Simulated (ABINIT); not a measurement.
**Single-point calculation of SiO2 (part 4 of 4)**

Continued. System: SiO2 (9 atoms in the cell). Method: Kohn-Sham DFT of a periodic cell, PBE, JTH PAW PBE v2.0, no spin polarisation (ABINIT 10.8.3); cutoff 625.86 eV, 6×6×5 k-mesh, fermi-dirac of 0.05 eV. The structure derives from a Materials Project entry.

What the program printed, continued
```
 -outvars: echo values of variables after computation  --------
            acell      9.5640716529E+00  9.5640716527E+00  1.0470030265E+01 Bohr
           etotal     -1.0932155648E+02
            fcart      9.6373526415E-20  4.8186763173E-20  2.5827030795E-23
                       9.6373526408E-20  4.8186763234E-20  1.3026638746E-23
                       9.6373526401E-20  4.8186763205E-20  2.5827030795E-23
                      -2.3862102264E-03 -1.3776791166E-03  2.5827030795E-23
                       2.3862102264E-03 -1.3776791166E-03 -1.2215044731E-22
                       9.6373526443E-20 -2.7553582332E-03  2.5827030795E-23
                       2.3862102264E-03  1.3776791166E-03  2.5827030795E-23
                      -2.3862102264E-03  1.3776791166E-03 -4.5838376203E-23
                       9.6373526443E-20  2.7553582332E-03  2.5827030795E-23
            rprim      1.0000000000E+00  0.0000000000E+00  0.0000000000E+00
                      -5.0000000000E-01  8.6602540380E-01  0.0000000000E+00
                       0.0000000000E+00  0.0000000000E+00  1.0000000000E+00
           strten     -1.0519794001E-04 -1.0519794000E-04 -1.0429239614E-04
                       0.0000000000E+00  0.0000000000E+00 -3.2031355892E-14
           xangst      2.5305443793E+00  3.2440949451E-16  2.0503974111E-16
                       1.2652721897E+00  2.1915157179E+00  1.8468338033E+00
                      -1.2652721896E+00  2.1915157179E+00  3.6936676067E+00
                       1.5838294020E+00  9.1442433156E-01  9.2341690167E-01
                       3.4772593568E+00  9.1442433156E-01  4.6170845083E+00
                       2.0863218675E-11  1.8288486631E+00  2.7702507050E+00
                       9.4671497745E-01  3.4686071043E+00  9.2341690167E-01
                      -9.4671497737E-01  3.4686071043E+00  4.6170845083E+00
                       2.5305443794E+00  2.5541827727E+00  2.7702507050E+00
             xred      5.0000000000E-01  7.4014868308E-17  3.7007434154E-17
                       5.0000000000E-01  5.0000000000E-01  3.3333333333E-01
                       7.7164844782E-17  5.0000000000E-01  6.6666666667E-01
                       4.1725657000E-01  2.0862828500E-01  1.6666666667E-01
                       7.9137171500E-01  2.0862828500E-01  8.3333333333E-01
                       2.0862828500E-01  4.1725657000E-01  5.0000000000E-01
                       5.8274343000E-01  7.9137171500E-01  1.6666666667E-01
                       2.0862828500E-01  7.9137171500E-01  8.3333333333E-01
                       7.9137171500E-01  5.8274343000E-01  5.0000000000E-01
 Calculation completed.
```

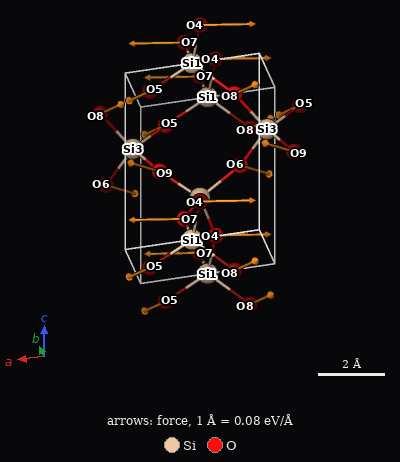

**Figure 1.** Forces on the atoms as orange arrows (ball-and-stick view of the cell of the calculation, seen at an oblique angle; neighbours outside the cell are drawn fainter; atoms are numbered from 1 in the order of the input). The largest act on all 6 O atoms (0.14 eV/Å). The geometry is not a stationary point of this energy.

This output came from the following input.

Input file
```
pp_dirpath "./"
pseudos "Si.GGA_PBE-JTH.xml, O.GGA_PBE-JTH.xml"

acell 5.0610887587 5.0610887586 5.54050141 Angstrom
rprim
     1.0000000000     0.0000000000     0.0000000000
    -0.5000000000     0.8660254038     0.0000000000
     0.0000000000     0.0000000000     1.0000000000
ntypat 2
znucl 14 8
natom 9
typat 1 1 1 2 2 2 2 2 2
xred
     0.5000000000     0.0000000000     0.0000000000
     0.5000000000     0.5000000000     0.3333333333
     0.0000000000     0.5000000000     0.6666666667
     0.4172565700     0.2086282850     0.1666666667
     0.7913717150     0.2086282850     0.8333333333
     0.2086282850     0.4172565700     0.5000000000
     0.5827434300     0.7913717150     0.1666666667
     0.2086282850     0.7913717150     0.8333333333
     0.7913717150     0.5827434300     0.5000000000

ecut 23.0
pawecutdg 45.0
pawxcdev 0
pawovlp 30

kptopt 1
ngkpt 6 6 5
nshiftk 1
shiftk 0.0 0.0 0.0

ixc 11

nband 34
occopt 3
tsmear 0.00183747

nstep 100
tolvrs 1.0e-9

iomode 3
prtwf 0
prtden 0
prteig 0
prtebands 0
enunit 2
prtvol 2
```

Command:
```bash
mpirun --bind-to none -np 4 abinit run.abi > log 2>&1
```

Results in brief

```csv
quantity,value
outcome,converged
space group (tolerance 0.01 Å),P6₂22 (180)
electrons treated,48
free energy,−2974.7911 eV
Fermi energy,1.913 eV
gap on the k-point mesh,5.70 eV
pressure,3.09 GPa
largest force (length of the vector),0.142 eV/Å
hardware,"4 threads of Arm Neoverse V1, 24 GiB of memory available, shared host"
wall time,50 s (CPU time 3.3 min)
peak memory,0.6 GiB
```
